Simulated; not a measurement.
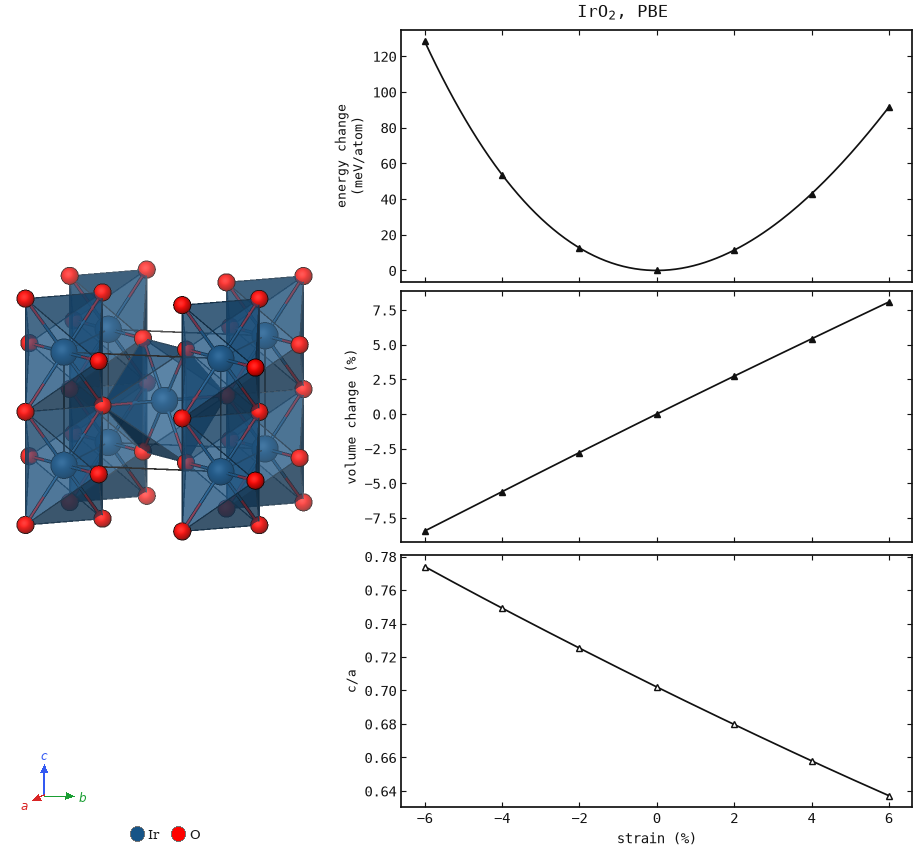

Plotted: energy change, volume change and c/a against strain for IrO₂, space group P4_2/mnm (No. 136). The cell is drawn beside the plot.

Cell as given: a = 4.529 Å, b = 4.529 Å, c = 3.180 Å, α = 90.00°, β = 90.00°, γ = 90.00°; 6 atoms.

Calculation: energy, stress and cell of a relaxed crystal along a series of strains, atoms and what the cell freedom names relaxed within the symmetry; plane waves with PAW datasets, Γ-centred k mesh; energies extrapolated to zero smearing. Level: PBE, no spin polarisation.

wave cutoff 420 eV; k mesh 8×8×12; occupations Gaussian; smearing width 0.1 eV; strain kind biaxial in the ab plane; cell freedom length and tilt of c free.

**Is the starting structure at a minimum along this coordinate?**

Yes: the energy rises on both sides of the starting structure, which is therefore a minimum along this path.

**Read off the course of the volume change.**

It rises from −8.44 % at strain −6 % to 8.08 % at 6 %.

**How does the c/a vary with strain?**

It falls from 0.7740 at strain −6 % to 0.6372 at 6 %.

Limits of the calculation: no spin polarisation, a magnetic state may lie lower.

Wall-clock times with 6 atoms in the input: PBE single point, 10 s; PBE cell relaxation (6 runs), 75 s to 1.8 min each. They ran on one thread of Arm Neoverse V2. The times give a sense of scale, and aren't a controlled comparison. The hosts were shared with other jobs. The program was a development build.
